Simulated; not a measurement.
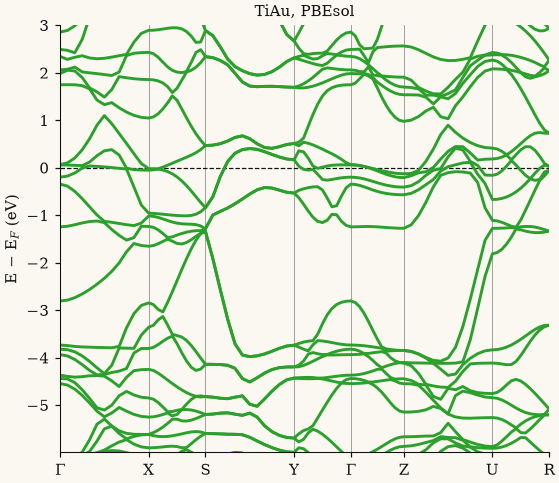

Band structure. Energies are counted from the Fermi level. The path runs straight from each named point to the next.

System: TiAu, space group Pmma, 4 atoms in the cell; a = 4.62 Å, b = 2.96 Å, c = 4.95 Å, α = 90.00°, β = 90.00°, γ = 90.00°.

PBEsol, all-electron LAPW, no spin polarisation, no spin-orbit coupling, 4×7×4 k mesh, Fermi-Dirac smearing of 0.05 eV.

Question: Metal, semiconductor or insulator?

Answer: A metal: bands cross the Fermi level along this path.

Question: Which levels at Γ lie nearest to the Fermi level?

Answer: At Γ the nearest levels lie 0.20 eV below and 0.06 eV above the Fermi level.

Spin-orbit coupling is left out, which matters for Au. The k mesh is thin for a metal, so its Fermi level is uncertain by some hundredths of an eV. The cell is at −6 GPa in this functional. The cell is a database's computed one. Bands are joined in order of energy, so crossings between the computed points show as kinks or gaps. In reduced coordinates of the cell that was run, X is (0, −0.5, 0), S is (−0.5, −0.5, 0), Y is (−0.5, 0, 0), Z is (0, 0, −0.5), U is (0, −0.5, −0.5) and R is (−0.5, −0.5, −0.5).

Run time: the PBEsol band structure behind this (4 atoms in its input) needed 41 s (wall time) on 2 threads of Arm Neoverse V2, with a peak memory of 0.55 GiB. Command: `dft run input.yaml --threads 2 --pin off --max-ram 8192MiB --backend cpu --events-out ev --progress --plain --runs-dir out`. The host was shared, and the program was a development build.
